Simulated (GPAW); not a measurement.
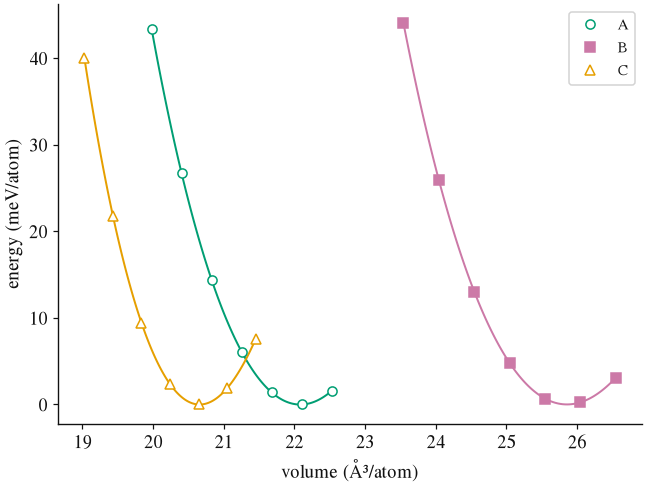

The plot gives the computed energy against volume, with one curve for each compound, for BeTe, GaP and HgS (all in space group F-43m (No. 216)). The labels are replaced by letters.

How it was computed, with GPAW 26.7.0: PAW DFT in plane waves, on a grid or in atomic orbitals, no spin polarisation; energies at scaled volumes of the given cell, shape and fractions fixed, counted from the fit's minimum, third-order Birch-Murnaghan fit. Level: AM05.

occupations Fermi–Dirac; smearing width 0.05 eV; potentials PAW data sets made by gpaw setup for the functional.

Question: Which letter stands for which compound?

Answer: A: BeTe; B: HgS; C: GaP.

Note: spin-orbit coupling left out, heavy elements (HgS).

Run times: 3 timed runs behind this (AM05 equation of state; inputs of 2 atoms) took 30 to 54 s of wall time each, on one thread of various AMD EPYC and Intel Xeon processors. The hosts were shared with other jobs.
